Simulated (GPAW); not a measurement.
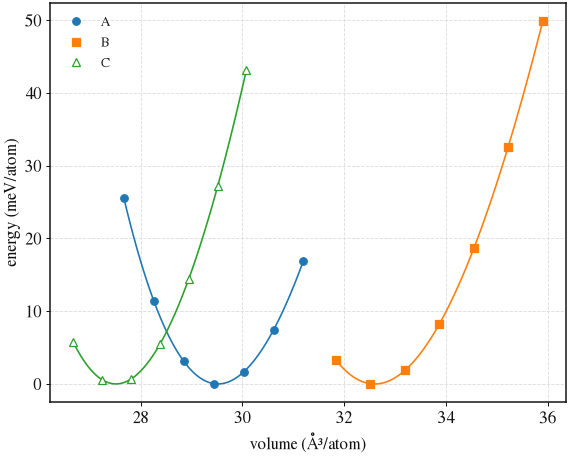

The picture above shows the energy against volume, with one curve for each compound, for Bi₂Se₃, Bi₂Te₃ and Bi₂TeSe₂ (all in space group R-3m (No. 166)). The labels are replaced by letters.

Computed with GPAW 26.7.0: PAW DFT in plane waves, on a grid or in atomic orbitals, no spin polarisation; energies at scaled volumes of the given cell, shape and fractions fixed, counted from the fit's minimum, third-order Birch-Murnaghan fit. Level: LDA.

- k mesh: 5×5×5
- occupations: Fermi–Dirac
- smearing width: 0.05 eV
- potentials: GPAW PAW data sets (gpaw data 1.2.1)
- wave cutoff: 600 eV

Question: Which letter stands for which compound?

Answer: A: Bi2TeSe2; B: Bi2Te3; C: Bi2Se3.

Limits of the calculation: spin-orbit coupling left out, heavy elements; the atomic fractions, and in a volume scan the shape, are frozen while scaling, which makes layered, chain and framework solids too stiff.

Cost: 3 timed runs behind this (LDA equation of state; inputs of 5 atoms) took 7.8 to 10 min of wall time each, on 4 MPI ranks of Arm Neoverse V1 or Arm Neoverse V2. The hosts were shared with other jobs, which can slow a run.
